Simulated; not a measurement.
The coordinates of a crystal:

```yaml
crystal:
  lattice:
    - [4.65163, 0.00000, 0.00000]
    - [0.00000, 4.65163, 0.00000]
    - [0.00000, 0.00000, 6.44551]
  atoms:
    - { symbol: Hg, position: [0.00000, 0.00000, 0.00000] }
    - { symbol: Te, position: [0.00000, 0.50000, 0.25000] }
    - { symbol: Hg, position: [0.50000, 0.50000, 0.50000] }
    - { symbol: Te, position: [0.50000, 0.00000, 0.75000] }
```

Question: Give a crystallographic description of this input.

Answer: The formula is HgTe. Space group: I-4m2 (No. 119). Lattice: body-centred tetragonal. Cell content: 2 Hg, 2 Te, that is 2 formula units. Hg is coordinated by four Te in a tetrahedral arrangement at 2.83 Å. Each Te atom is coordinated by four Hg in a tetrahedral arrangement at 2.83 Å. The bonds build a three-dimensional framework.

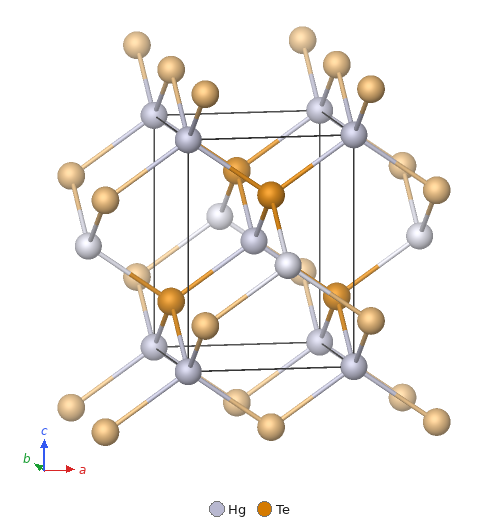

We look at a ball-and-stick model of the crystal slightly off an axis. The lines enclose the conventional unit cell; boundary atoms appear with their images. Atoms just outside the outline that bond to atoms inside are added, in fainter colours.

The structure comes from a structure based on an entry of the Crystallography Open Database. The cell was then strained or its atoms displaced on purpose. It was run through an electronic-structure code as a DFT input.

Cost: the PBE single point behind this (2 atoms in its input) needed 3.3 s of wall time on 4 threads of Arm Neoverse N1, with a peak memory of 0.39 GiB. The command was `dft run input.yaml --threads 4 --pin off --max-ram 5529MiB --backend cpu --events-out ev --progress --plain --runs-dir out`. The host was shared, and the program was a development build.
